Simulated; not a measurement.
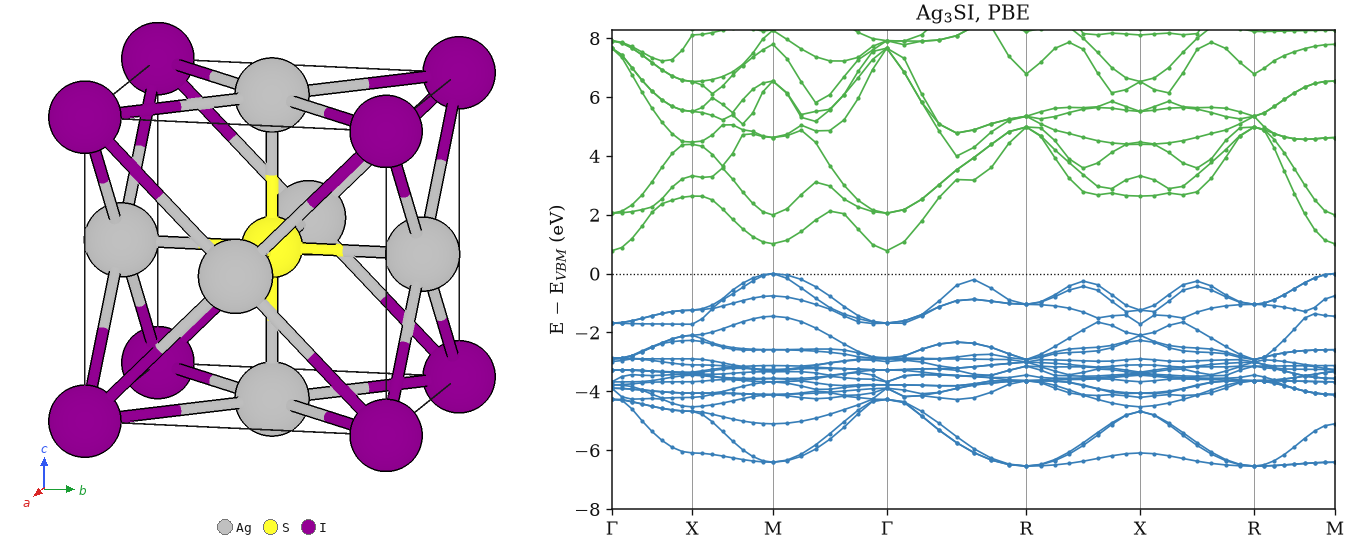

Band structure, beside the structure. Energies are counted from the top of the valence band. The path runs straight from each named point to the next.

Calculation on Ag3SI, space group Pm-3m, 5 atoms in the cell.

Computed with an electronic-structure code: DFT, PBE, all-electron LAPW, scalar-relativistic, no spin polarisation, 5×5×5 k mesh.

Read off the fundamental gap and say whether it is direct.

A semiconductor. The gap along this path is 0.77 eV and indirect, from the valence-band top at M to the conduction-band bottom at Γ; the smallest direct gap is 1.01 eV, at M.

What are the direct gaps at Γ, R and X?

The direct gaps are 2.46 eV at Γ, 6.03 eV at R and 3.88 eV at X.

How many bands meet at the valence-band top?

Two bands meet at the valence-band top at M: it is doubly degenerate (spin aside).

Spin-orbit coupling is left out, which matters for I.

Run time: the run behind this (5 atoms in its input) took 26 s on 2 threads (processor not recorded). The program was a development build.
